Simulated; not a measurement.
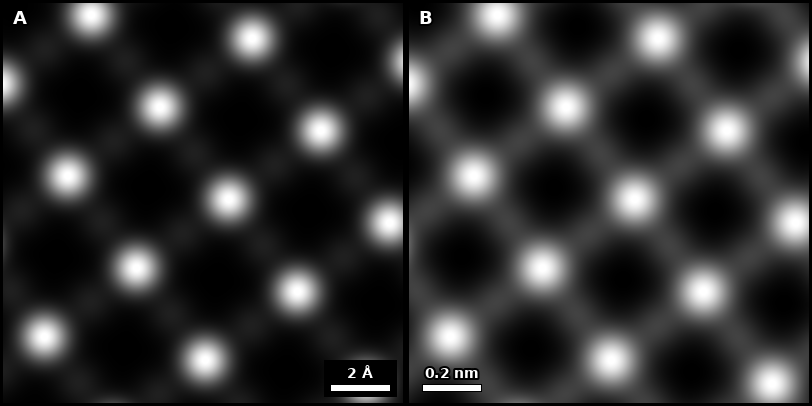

Two simulated images of the same area of ZrVF₆ (Fm-3m, No. 225) along [001], with a probe of 1.30 Å. One is incoherent Z contrast (Z^1.6 per atom), the other the projected potential of neutral atoms blurred by the probe (iDPC-like, thin sample). Brightness is counted from the darkest point of the image. Atomic positions: the end point of a relaxation with the program, DFT, PAW plane waves, r2scan.

Which panel is which, and how can one tell?

A is the Z-contrast image and B the potential image. The columns of 2 F per repeat reach about 12 % of the brightest peak (1 Zr + 1 V + 2 F) in A but about 26 % in B, mainly since the potential grows much more slowly with atomic number.

The run behind this (8 atoms in its input) took 2.5 min (wall time) on 2 threads (processor not recorded). The program was a development build.
